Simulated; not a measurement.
Single-point calculation of W₂₄N₃₅ (charge +1) (part 3 of 3)

Continued. System: W₂₄N₃₅ (defect cell, 59 atoms in the cell, total charge +1). Method: DFT PBE, scalar-relativistic, plane waves, PAW, spin-polarised; cutoff 420 eV, 2×2×1 k-mesh, Gaussian smearing of 0.05 eV, collinear spins. The structure derives from a Materials Project entry.

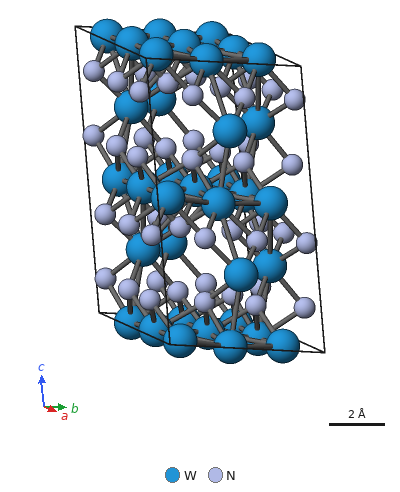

The structure as given in the input (ball-and-stick view of the cell of the calculation, seen slightly off an axis). An atom can appear more than once, as a periodic image.

**Notes**

The cell is charged and computed with a neutralising background, so its energy and pressure depend on the cell and aren't those of a real crystal. Spin–orbit coupling is left out, which matters for W. The k-point mesh may be coarse for a cell of this size, so the results may not be converged.

The run behind this (59 atoms in its input) took 2.3 min of wall time on 8 threads of Arm Neoverse V2, with a peak memory of 6 GiB. The host was shared, and the program was a development build.
